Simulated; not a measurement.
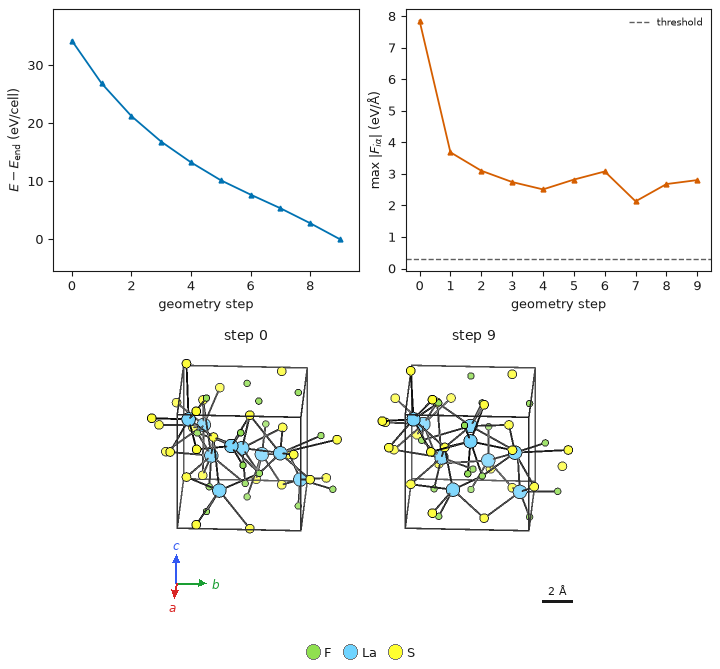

First and last geometry of a relaxation of an amorphous cell of composition LaSF (coarse preliminary run), with the history of the run. The picture is a ball-and-stick view of the cell of the calculation (origin shifted), seen from a free direction.

Level of theory: DFT PBE, scalar-relativistic, plane waves, PAW.

Input
```yaml
crystal:
  lattice:
    - [8.4259357082, 0.0, 0.0]
    - [0.0, 8.4259357082, 0.0]
    - [0.0, 0.0, 8.4259357082]
  atoms:
    - { symbol: F, position: [0.9641137812, 0.5329779328, 0.6378834948] }
    - { symbol: F, position: [0.7326783124, 0.1249883637, 0.3227994808] }
    - { symbol: F, position: [0.3247268139, 0.8085519929, 0.7301538017] }
    - { symbol: F, position: [0.3701246047, 0.2389127381, 0.0962832012] }
    - { symbol: F, position: [0.9896676003, 0.2144461155, 0.5666638796] }
    - { symbol: F, position: [0.9936751831, 0.7178045965, 0.2760099027] }
    - { symbol: F, position: [0.9935317064, 0.1051981413, 0.8394787024] }
    - { symbol: F, position: [0.0203392647, 0.8153348357, 0.8163423654] }
    - { symbol: F, position: [0.6843310093, 0.1043601331, 0.587359791] }
    - { symbol: La, position: [0.6084769726, 0.7498629748, 0.1802041499] }
    - { symbol: La, position: [0.4026798603, 0.916395474, 0.9513402268] }
    - { symbol: La, position: [0.4936105622, 0.6732436775, 0.6130546986] }
    - { symbol: La, position: [0.6094425351, 0.2195521588, 0.9332914348] }
    - { symbol: La, position: [0.8852169386, 0.8249918475, 0.0312306728] }
    - { symbol: La, position: [0.1608607235, 0.3967175191, 0.1861648194] }
    - { symbol: La, position: [0.0214501423, 0.0824277693, 0.1637474169] }
    - { symbol: La, position: [0.9604386515, 0.5485309931, 0.8706554175] }
    - { symbol: La, position: [0.4552891391, 0.0162267816, 0.3695422698] }
    - { symbol: S, position: [0.4124483431, 0.5193427019, 0.2867065108] }
    - { symbol: S, position: [0.7456134257, 0.4500355348, 0.9975396332] }
    - { symbol: S, position: [0.3029423396, 0.6457991291, 0.0210299318] }
    - { symbol: S, position: [0.6065922581, 0.3804770171, 0.6659193688] }
    - { symbol: S, position: [0.2879450472, 0.1576066547, 0.5715186025] }
    - { symbol: S, position: [0.7393188259, 0.747445184, 0.7925377417] }
    - { symbol: S, position: [0.7728334594, 0.7521169162, 0.4716206951] }
    - { symbol: S, position: [0.8975942116, 0.4029688861, 0.2984504134] }
    - { symbol: S, position: [0.2283200989, 0.8601507406, 0.345764577] }
basis:
  ecutwfc: 420
kpoints:
  mp_grid: { grid: [1, 1, 1] }
hamiltonian:
  xc: pbe
scf:
  occupations: { method: gaussian, width: 0.1 }
  convergence: { dr2_threshold: 0.0001 }
output:
  forces: true
  stress: false
  eigenvalues: true
relax:
  adjacent_minimum: "off"
  f_tol: 0.3
  max_steps: 10
```

Launched with:
```bash
dft run input.yaml --threads 8 --pin off --max-ram 14336MiB --backend cpu --events-out ev --progress --plain --runs-dir out
```

Did the run converge, and what did it change?

The relaxation stopped without meeting its thresholds, so the last structure isn't shown to be converged. It used up its limit of 10 steps. Over 9 geometry steps the energy falls by 34.252 eV per cell of the calculation. The largest force component goes from 7.9 to 2.8 eV/Å. La16 moves most: 1.53 Å roughly along [−1 0 3]. By element the largest moves are La 1.53 Å, S 1.07 Å, F 1.03 Å. The cell doesn't change. Among the contacts that change: F5–La16 3.583 → 1.948 Å, La17–S24 2.591 → 4.142 Å, La17–S23 4.982 → 3.452 Å, La18–S19 4.311 → 2.978 Å. New near contacts form: F5–La16 (3.58 → 1.95 Å), La13–S24 (4.29 → 3.37 Å), La16–S25 (4.34 → 3.31 Å), La17–S23 (4.98 → 3.45 Å). Near contacts open: La17–S24 (2.59 → 4.14 Å). Among the angles between lasting bonds that change: F2–La18–S27 161.0° → 98.5°, La10–S27–La16 118.7° → 172.6°, F2–La18–S23 116.8° → 163.2°. Cost: 21 s on 8 threads of Arm Neoverse V1 (shared host), peak memory 0.71 GiB.

Limits of the set-up: the periodic images lie only 8.4 Å apart, so the values are limited by the cell's size.
